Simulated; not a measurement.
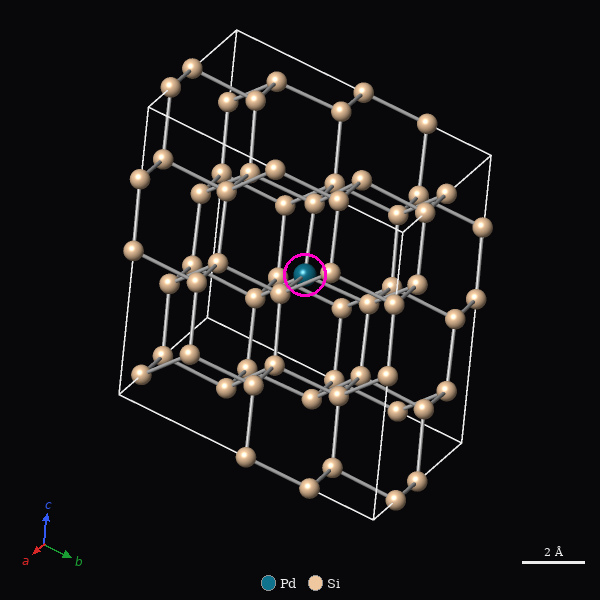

The image is a ball-and-stick drawing of a crystal, viewed slightly off an axis. The box is the supercell; atoms on or close to its faces, edges and corners are drawn wherever they repeat. The host is Si, in a cell of 32 sites, and the cell carries a charge of -1. A ring marks the defect's site.

### Which defect is modelled here, and what are its neighbours?

Palladium on a silicon site (a substitutional impurity). It is bonded to four Si in a tetrahedral arrangement at about 2.4 Å.

The numbers come from DFT PBE, scalar-relativistic, plane waves, PAW, using wavefunction cutoff 420 eV, the zone sampled with 2×2×2 points, Gaussian smearing of 0.01 eV, collinear spins.

### Is the defect spin-polarised?

Yes, a net moment of 0.5 μB per cell in this solution.

The atoms were relaxed in the host's cell with DFT PBE, scalar-relativistic, plane waves, PAW.

Timing: the PBE relaxation behind this (32 atoms in its input) took 50 s of wall time on 4 threads of Intel Xeon 6975P-C (Granite Rapids), with a peak memory of 1.8 GiB. The machine was shared, so the time is rough. The program was a development build.
